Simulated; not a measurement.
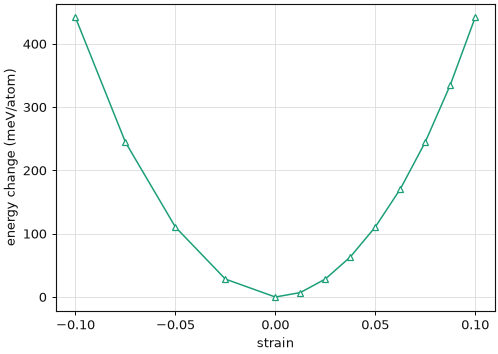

The picture above shows the energy change against strain.

How it was computed, with an electronic-structure code: homogeneous strain of a crystal along one Voigt pattern with engineering shear, fractional coordinates fixed, by plane-wave density functional theory with PAW datasets, free energies less that of the undisturbed cell, pressure positive in compression; scalar-relativistic. Level: r2SCAN, no spin polarisation.

### For which of these solids was it computed?
A. TaN, Fm-3m (No. 225), 10.3 Å³/atom, strain pattern [1, -1, 0, 0, 0, 0]
B. SnO, Pmn2_1 (No. 31), 20.1 Å³/atom, strain pattern [0, 1, 0, 0, 0, 0]
C. HfN, F-43m (No. 216), 14.8 Å³/atom, strain pattern [0, 0, 1, 0, 0, 0]

A, TaN: energy change from 0 meV/atom to 442 meV/atom. The others give: SnO, energy change from −2.83 meV/atom to 9.46 meV/atom; HfN, energy change from 0 meV/atom to 313 meV/atom.

For HfN, limits of the calculation: no spin polarisation, a magnetic state may lie lower; reference crystal is not relaxed.

For SnO, limits of the calculation: reference crystal is not relaxed.

For TaN, limits of the calculation: reference crystal is not relaxed.

Timing: 29 of the runs behind this (r2SCAN single point; inputs of 2 to 4 atoms) took 13 s to 1.7 min of wall time each (median 70 s), on 1 to 2 threads of various AMD EPYC and Intel Xeon processors. The hosts were shared, and the program was a development build.
